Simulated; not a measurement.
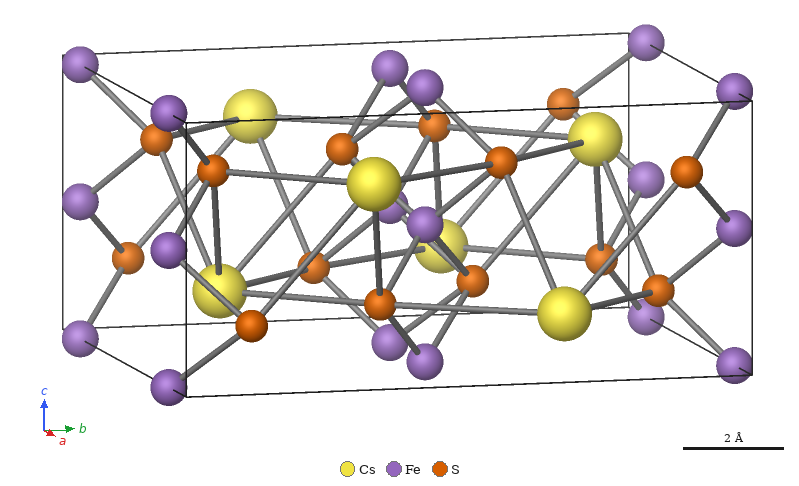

We look at a ball-and-stick model of the crystal slightly off an axis. Lines trace the edges of the conventional unit cell.

Pairs joined by sticks: Cs–S up to 4.54 Å, Fe–S up to 2.83 Å (cut-off distances).

The composition is CsFe2S3.

Question: What lies around Fe?

Answer: Each Fe has four S in a tetrahedral arrangement at about 2.2 to 2.4 Å. Some metal-metal contacts may not be counted.

Question: Is the bonded network molecular, chain-like, layered or three-dimensional?

Answer: With all bonds counted the structure is a three-dimensional framework. Leaving out the bonds to Cs, what remains is Fe2S3 chains along [001].

The geometry is that of a structure as deposited in the Crystallography Open Database, scaled to 104.7 % of the listed volume, without relaxation. A calculation with the program used it as input.

At this level of theory the cell isn't at rest (stretched, at -11 GPa and forces up to 2.9 eV/Å), so its distances can differ from those at equilibrium, the more so the softer the solid.

The run behind this (12 atoms in its input) took 4.8 min of wall time on one thread (processor not recorded). The program was a development build.
